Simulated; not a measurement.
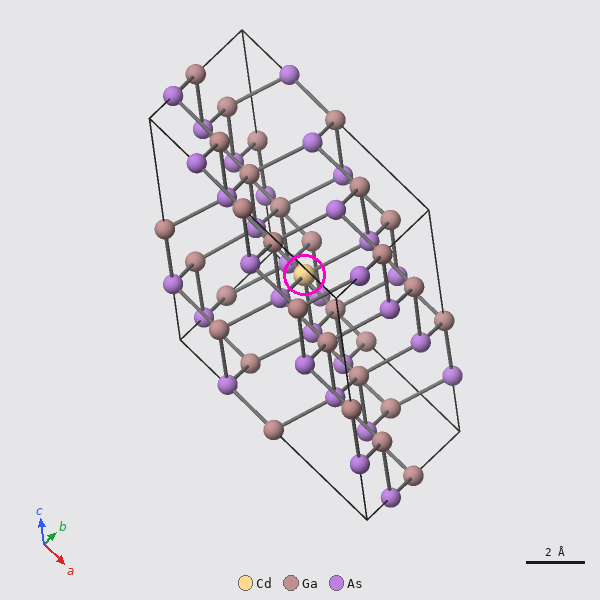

An orthographic ball-and-stick view of the structure, slightly off an axis. Thin lines show the supercell, with boundary atoms drawn in all their periodic places. The host is GaAs, in a cell of 32 sites, and the cell carries a charge of -1. A ring marks the defect's site.

Question: Name the defect and give its surroundings.

Answer: Cadmium on a gallium site (a substitutional impurity). It is bonded to four As in a tetrahedral arrangement at about 2.6 Å.

The atoms were relaxed in the host's cell with the program, DFT PBEsol, scalar-relativistic, plane waves, PAW.

The PBEsol relaxation behind this (32 atoms in its input) took 62 s on 8 threads of Arm Neoverse N1, with a peak memory of 2.4 GiB. The machine was shared with other jobs. The program was a development build.
